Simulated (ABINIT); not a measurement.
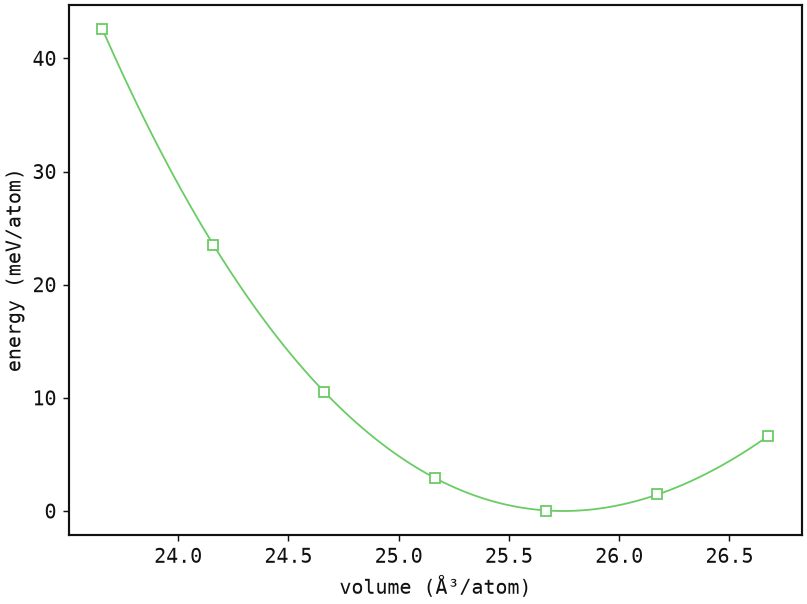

Plotted: energy against volume for InP, space group F-43m (No. 216).

Structure:
```
CELL_PARAMETERS angstrom
0.00000 2.93050 2.93050
2.93050 0.00000 2.93050
2.93050 2.93050 0.00000
ATOMIC_POSITIONS crystal
In 0.00000 0.00000 0.00000
P 0.75000 0.75000 0.75000
```

Computed with ABINIT 10.8.3: plane-wave DFT, no spin polarisation; energies at scaled volumes of the given cell, shape and fractions fixed, counted from the fit's minimum, third-order Birch-Murnaghan fit. Level: r2SCAN.

- k mesh: 8×8×8
- occupations: Fermi–Dirac
- smearing width: 0.05 eV
- potentials: JTH PAW PBE v2.0
- wave cutoff: 707.5 eV
- program settings: ecut fine grid 1306.15 eV

This calculation gives: equilibrium volume 25.75 Å³/atom and bulk modulus 67.9 GPa.

Now P is replaced by As on all its sites, which gives InAs in the same structure. The second calculation uses k mesh 7×7×7. Predict the effect.

The equilibrium volume rises from 25.75 to 28.52 Å³/atom (+11 %) and the bulk modulus falls from 67.9 to 57.2 GPa (−16 %).

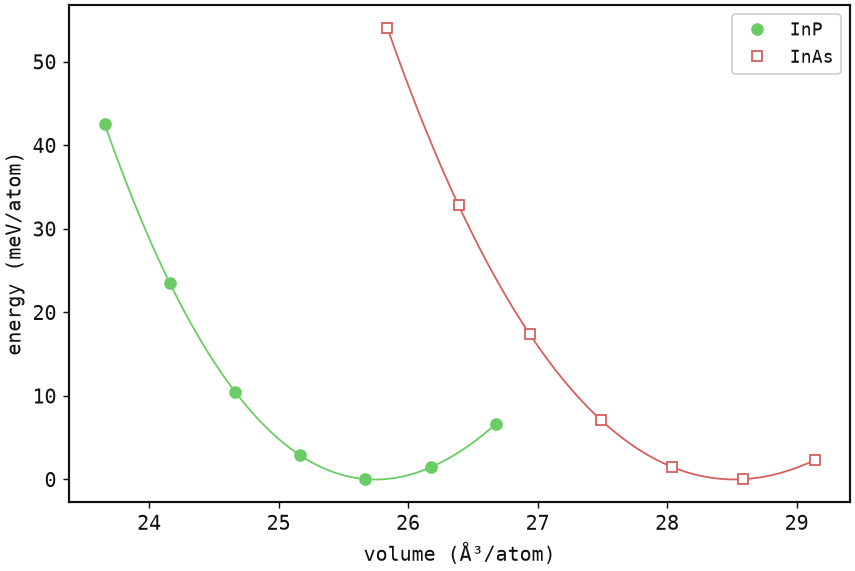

The two results together.

For both, limits of the calculation: pressures at fixed basis lie under the slope of the energies.

V0 and the bulk modulus come from third-order Birch–Murnaghan fits.

Time and hardware: of two timed runs behind this (r2SCAN equation of state; inputs of 2 atoms), the shorter needed 9.5 min of wall time and the longer 12 min, on one thread of AMD EPYC 7R43 (Zen 3) or Arm Neoverse V1. Launch command: `abinit run.abi > log 2>&1`. The hosts were shared with other jobs.
